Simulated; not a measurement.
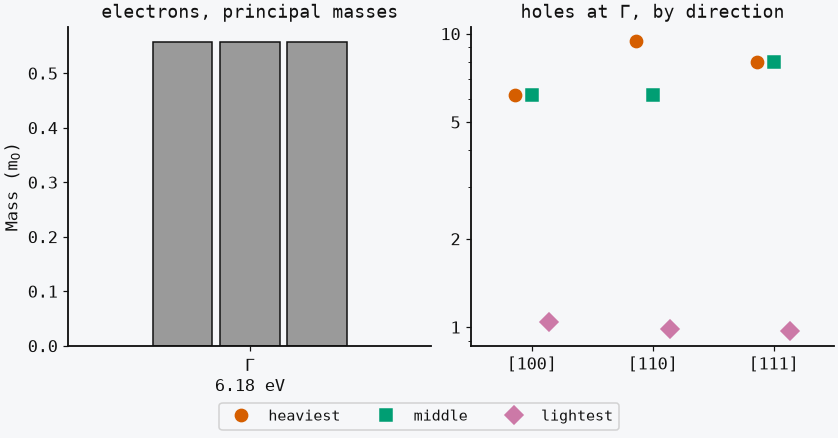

Effective masses at the band extrema of rocksalt NaF, space group Fm-3m (No. 225), 2 atoms in the primitive cell, in a cell relaxed beforehand (cubic a = 4.630 Å), in units of the free-electron mass, from finite differences of the levels. Left, the three principal masses of each conduction valley, with its energy above the valence top; right, the masses of the bands that meet at the valence top.

Computed with an electronic-structure code: PBEsol, all-electron LAPW, no spin polarisation, no spin-orbit coupling, 8×8×8 k mesh, fixed occupations.

### What are the masses of the lowest valley?

It lies at Γ, 6.18 eV above the valence top, and is isotropic with m* = 0.557.

### How do the hole masses depend on direction?

Along [100] 6.18, 6.18 and 1.04; along [110] 9.41, 6.18 and 0.986; along [111] 8.01, 8.01 and 0.968.

LDA, GGA and most meta-GGA functionals understate gaps. Without spin-orbit coupling the bands that meet at the top aren't the heavy and light holes of experiment. An understated gap makes light masses too light.

Time and hardware: a run of the calculation behind this (2 atoms in its input) took 2.3 s on one thread of Intel Xeon Platinum 8488C (Sapphire Rapids), with a peak memory of 0.28 GiB. The host was shared, and the program was a development build.
